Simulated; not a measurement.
SiC

```yaml
crystal:
  lattice:
    - [3.07569, 0.00000, 0.00000]
    - [-1.53785, 2.66363, 0.00000]
    - [0.00000, 0.00000, 10.07065]
  atoms:
    - { symbol: Si, position: [0.00000, 0.00000, 0.18789] }
    - { symbol: Si, position: [0.00000, 0.00000, 0.68789] }
    - { symbol: Si, position: [0.33333, 0.66667, 0.43784] }
    - { symbol: Si, position: [0.66667, 0.33333, 0.93784] }
    - { symbol: C, position: [0.00000, 0.00000, 0.00046] }
    - { symbol: C, position: [0.00000, 0.00000, 0.50046] }
    - { symbol: C, position: [0.33333, 0.66667, 0.24980] }
    - { symbol: C, position: [0.66667, 0.33333, 0.74980] }
```

Space group P6₃mc; a structure from a database of computed crystals, not necessarily the ambient phase.

All numbers below come from an electronic-structure code, Kohn-Sham DFT of a periodic cell, BLYP with D4, built-in PAW.

Q: What will maps of the valence pseudo-density and electron localisation function show?

A: Si–C (1.89 Å): ρ at the midpoint is about 0.9 e/Å³; the ELF peaks at about 0.95 between the atoms, as expected for a shared electron pair.

Q: Metal or insulator at this level of theory?

A: It is gapped, with a Kohn–Sham gap of 2.5 eV on the k-point mesh, an upper bound to the gap of this method.

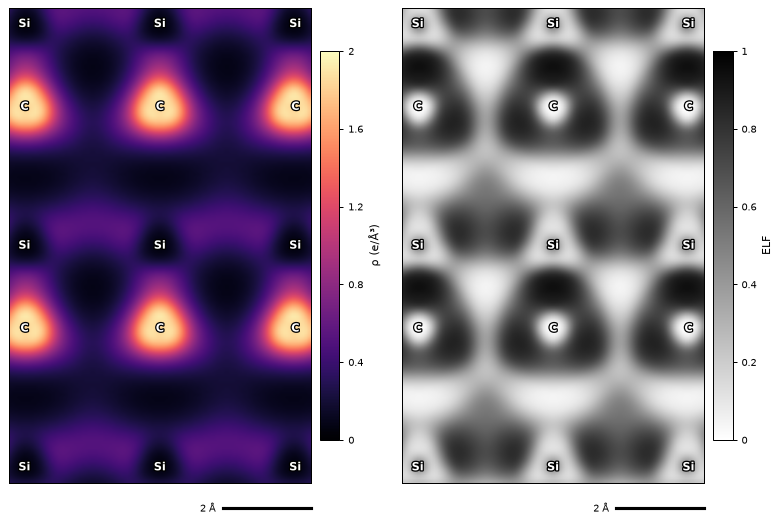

Computed valence pseudo-density and electron localisation function on the (100) plane of the conventional cell, in this order. Atoms just off the plane (Si, 0.9 Å away and C, 0.9 Å away) can leave unmarked features too.

Timing: the BLYP+D4 single point behind this (8 atoms in its input) took 4.6 s (wall time) on 2 threads of Arm Neoverse V1, with a peak memory of 0.33 GiB. The command was `dft run input.yaml --threads 2 --pin off --max-ram 5120MiB --backend cpu --events-out ev --progress --plain --runs-dir out`. The host was shared, so the time is rough. The program was a development build.
